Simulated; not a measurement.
# Calculations on HfO₂ and related structures

## 1. Relaxation

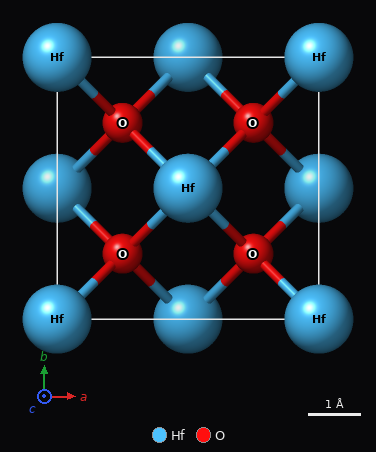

Starting structure of a crystal of HfO₂ (set up in Fm-3m) (coarse preliminary run). A ball-and-stick model of the conventional cell (4 times the calculation's cell), seen along the c axis. Lengths and directions refer to the drawn axes.

Computed with DFT PBEsol, scalar-relativistic, plane waves, PAW.

The input:
```yaml
crystal:
  lattice:
    - [0.0, 2.5575, 2.5575]
    - [2.5575, 0.0, 2.5575]
    - [2.5575, 2.5575, 0.0]
  atoms:
    - { symbol: Hf, position: [0.0, 0.0, 0.0] }
    - { symbol: O, position: [0.25, 0.25, 0.25] }
    - { symbol: O, position: [0.75, 0.75, 0.75] }
basis:
  ecutwfc: 420
kpoints:
  mp_grid: { grid: [6, 6, 6] }
hamiltonian:
  xc: pbesol
scf:
  occupations: { method: gaussian, width: 0.1 }
output:
  forces: true
  stress: true
  eigenvalues: true
relax:
  adjacent_minimum: "off"
  f_tol: 0.05
  max_steps: 80
  cell: { stress_tol: 0.5 }
```

Command:
```bash
dft run input.yaml --threads 4 --pin off --max-ram 9216MiB --backend cpu --events-out ev --progress --plain --runs-dir out
```

Predict the outcome.

After 2 accepted moves (3 points after the start) the energy has fallen by 15.0 meV per atom. All forces vanish by symmetry, so only the cell relaxes. The pressure goes from −10.18 to −0.50 GPa. At 1 point the geometry stayed and the basis and grid were re-selected for the new cell (energy shift of 2.2 meV per atom at most each time). No atom moves by more than 0.005 Å relative to the cell. The drawn cell changes as follows: a = b = c 5.115 → 5.047 Å (−1.3 %); the volume changes by −3.9 %. Near-neighbour distances that change, for instance: Hf1–O2 2.215 → 2.185 Å. The space group stays Fm-3m (No. 225).

After the run, drawn alike:

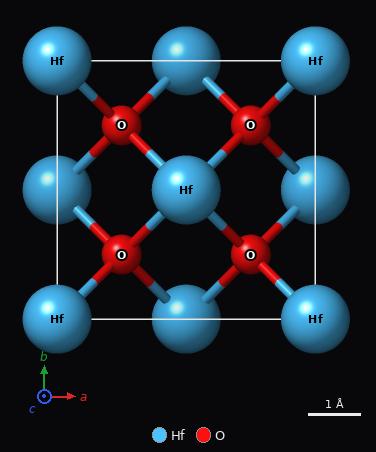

## 2. Relaxation

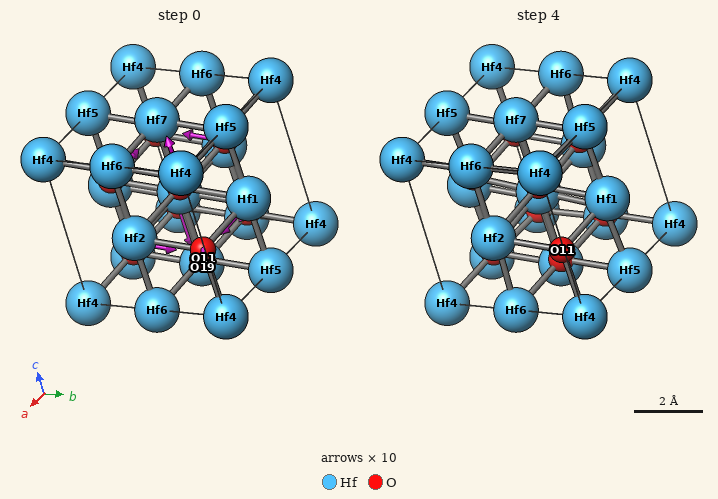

The structure of a defect cell of composition Hf7O16 before (left) and after (right) a relaxation, at one scale. The purple arrows give the displacements, magnified 10 times.

Style: ball-and-stick. Shown: the cell of the calculation, from a free direction.

Case: Hf vacancy, atoms relaxed.

The calculation used DFT PBEsol, scalar-relativistic, plane waves, PAW. (plane-wave cutoff 420 eV; k-point mesh 4 × 4 × 4; occupations gaussian; smearing width 0.05 eV; no spin polarisation; atoms relaxed in a fixed cell; force threshold 0.02 eV/Å; at most 50 steps)

**What changed between the two?**

Over 3 accepted moves (4 points after the start) the energy falls by 0.644 eV per cell of the calculation. Largest force component: 0.64 eV/Å at the start, 0.00055 eV/Å at the end. 1 step only repeated the SCF at the same geometry. The largest moves, 0.14 Å, are those of O atoms. Hf stays in place. The cell doesn't change. Among the contacts that change: Hf–O 2.184 → 2.142 Å, Hf–O 2.184 → 2.199 Å. Bond angles that change, for instance: Hf–O–Hf 109.5° → 112.7°.

Limits of the set-up: the periodic images lie only 7.1 Å apart, so the values are limited by the cell's size.

## 3. Vacancy jump

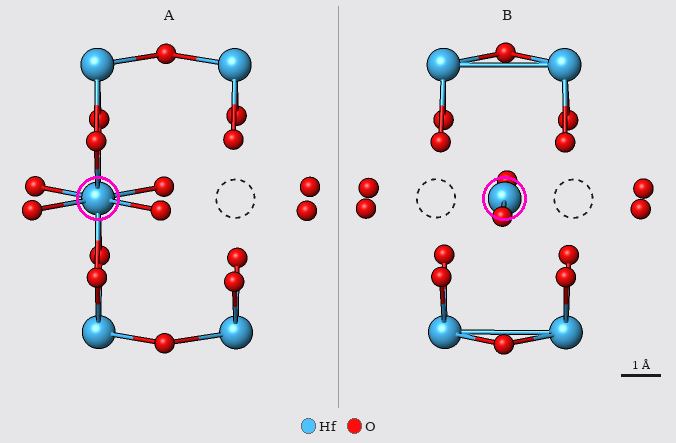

A vacancy jump of hafnium in HfO$_{2}$ (Fm-3m phase), in a neutral cell with 23 atoms, whose images lie 7.1 Å apart. One frame is the relaxed vacancy; in the other the neighbouring Hf atom (ringed) was set half-way along its jump of 3.57 Å and all atoms were relaxed in the symmetry of that start. Dashed circles mark empty sites. A ball-and-stick model of the slice 3.8 Å thick through the jump, out to 4.6 Å from its middle, seen across the jump.

The calculation used DFT PBEsol, scalar-relativistic, plane waves, PAW. (plane-wave cutoff 420 eV; k-point mesh 4 × 4 × 4; occupations gaussian; smearing width 0.05 eV; no spin polarisation; atoms relaxed in a fixed cell; force threshold 0.02 eV/Å).

> Which frame is the half-way one, and how far apart are the two in energy?

Frame B is the half-way start after relaxation. It lies 5.61 eV above the relaxed vacancy. The atom stays half-way, on the straight line. The symmetry of the start was kept and can hold it there, so for a path with one hump at the middle this is the barrier or an upper bound to it. There it has 2 O as nearest neighbours, the closest at 2.03 Å. Both cells are metallic on the mesh.

Limits of the set-up: the periodic images lie only 7.1 Å apart, so the values are limited by the cell's size.

Wall time of the runs, where recorded: PBEsol cell relaxation (3 atoms), 1.2 s; PBEsol relaxation (2 runs, 23 atoms), 38 s to 3.8 min each. They ran on 4 threads of Arm Neoverse V2. Each time covers all that its run computed. The hosts were shared, so the times are rough. The program was a development build.
